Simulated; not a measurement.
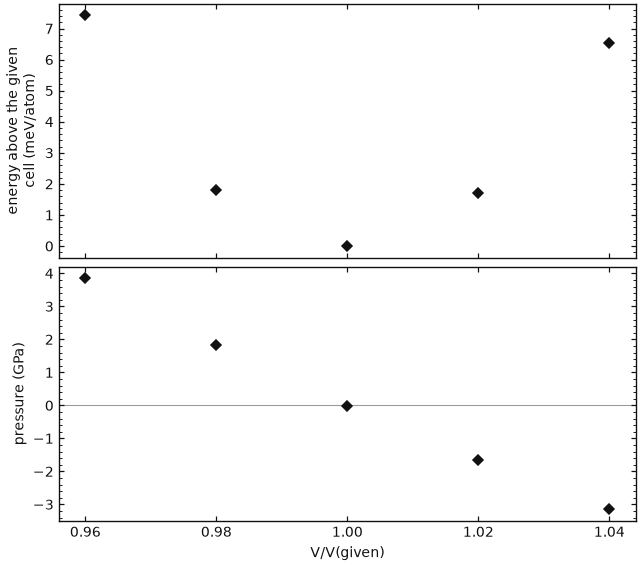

Method: plane-wave density functional theory, PAW datasets, Gaussian smearing 0.05 eV: equation of state, the given zero-pressure cell scaled in volume with shape and atoms relaxed (as far as symmetry leaves them free). Level: RPBE with D4, no spin polarisation. The state reached is without moments.

- exact exchange fraction: 0
- fraction rule: fixed
- exchange screening: 0 1/Å
- wave cutoff: 420 eV
- k mesh: 8×8×6

Cell as given: a = 3.783 Å, b = 3.783 Å, c = 3.885 Å, α = 90.00°, β = 90.00°, γ = 120.00°; 3 atoms.

Caption: Energy above the given cell and pressure against V/V(given) for YHSe, space group P-6m2 (No. 187).

V(given) is 16.05 Å³/atom.

The energy above the given cell is 7.43 meV/atom at V/V(given) 0.96 and 6.55 meV/atom at 1.04; the lowest computed point is at V/V(given) 1.00 (0.00 meV/atom). The pressure falls from 3.85 GPa at V/V(given) 0.96 to −3.15 GPa at 1.04, and changes sign near 1.00. The bulk modulus is 87 GPa. The bulk modulus pressure slope is 4.08. The gap on the k mesh is 1.7 eV.

Cost: 5 of the runs behind this (inputs of 3 atoms) took 2.3 to 4 s of wall time each (median 2.3 s), on 4 threads of Arm Neoverse V2. Launch command: `dft run input.yaml --threads 4 --pin off --max-ram 8192MiB --backend cpu --events-out ev --progress --plain --runs-dir out`. The hosts were shared, so the times are rough. The program was a development build.
